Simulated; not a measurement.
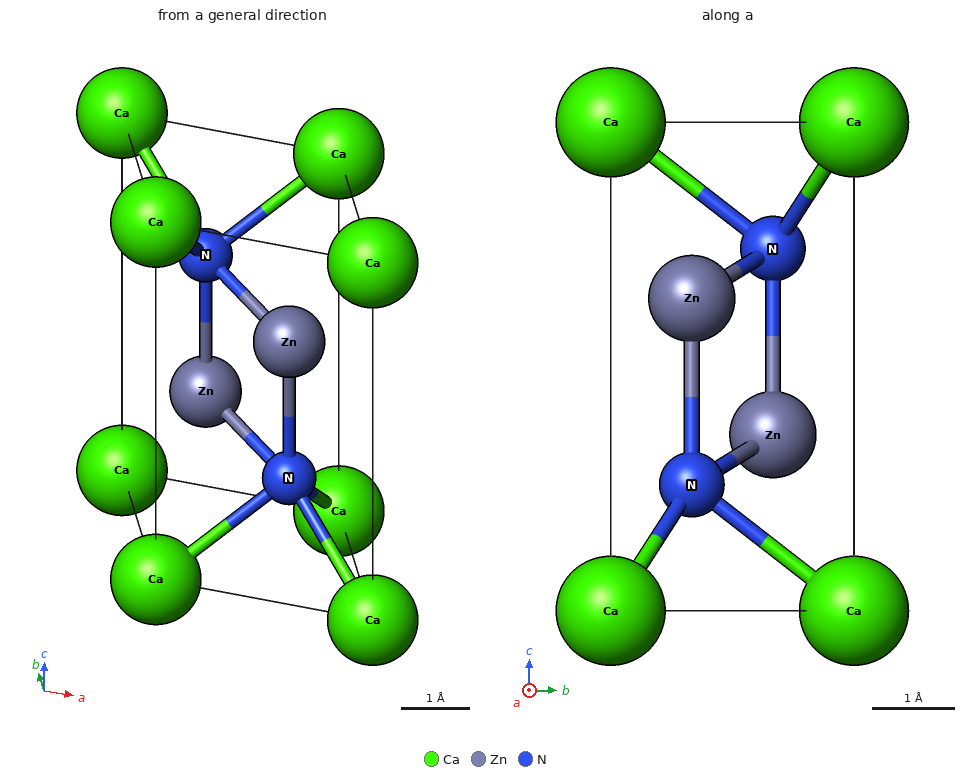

We look at a ball-and-stick model of the crystal from a general direction and along the a axis. The lines enclose the conventional unit cell; boundary atoms appear with their images.

Q: Read off the composition.

A: CaZn$_{2}$N$_{2}$. The cell holds 1 Ca, 2 Zn, 2 N, counting shared atoms by their share.

Q: Lattice type?

A: Primitive hexagonal lattice; the crystal system is trigonal.

Q: Give the space group.

A: P-3m1 (No. 164), with Ca on 1a, Zn on 2d and N on 2d.

Q: Which known structure type is this?

A: CaAl₂Si₂ type.

Q: What kind of network do the bonds form?

A: With all bonds counted the structure is a three-dimensional framework. Leaving out the bonds to Ca, what remains is ZnN layers parallel to (001).

Its origin is a structure listed in the Materials Project. The atoms were relaxed in a fixed cell with the program, DFT PBE, scalar-relativistic, plane waves, PAW.

The PBE relaxation behind this (5 atoms in its input) took 15 s on one thread (processor not recorded). The program was a development build.
